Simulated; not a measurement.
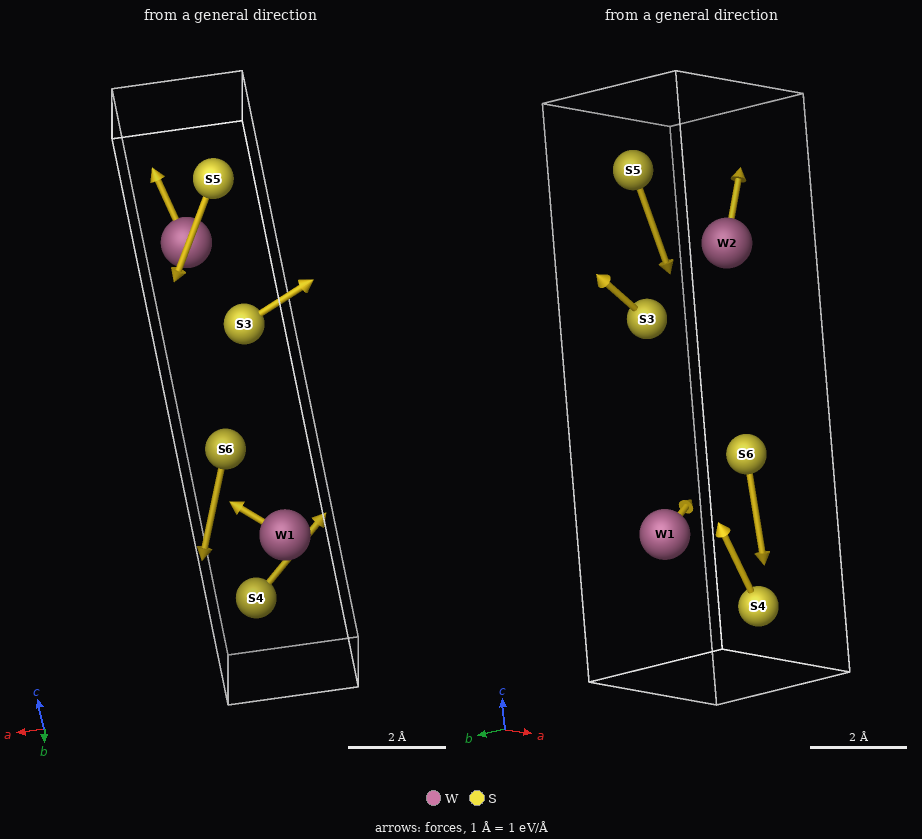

Crystal structure, spheres-only style, seen from two general directions. Lines trace the edges of the simulation cell. The arrows are the computed forces on the atoms.

System: WS$_{2}$. Calculation details: unnamed code, DFT PBE, scalar-relativistic, plane waves, PAW; a basis cut at 420 eV, a 12×12×4 k-point grid, Gaussian smearing of 0.05 eV, no spin polarisation.

Q: Are the forces small enough to call this converged?

A: No. The atoms still feel forces of up to about 2 eV/Å, far above a usual threshold of 0.01 to 0.03 eV/Å.

Q: List the mean force on each species.

A: Mean magnitudes: about W 1 eV/Å, S 1.8 eV/Å.

The cell started as a structure as deposited in the Crystallography Open Database. The cell was then strained or its atoms displaced on purpose. A calculation with the program used it as input.

Timing: the PBE single point behind this (6 atoms in its input) took 58 s of wall time on 2 threads of Intel Xeon Platinum 8259CL (Skylake/Cascade Lake), with a peak memory of 1 GiB. The host was shared, so the time is rough. The program was a development build.
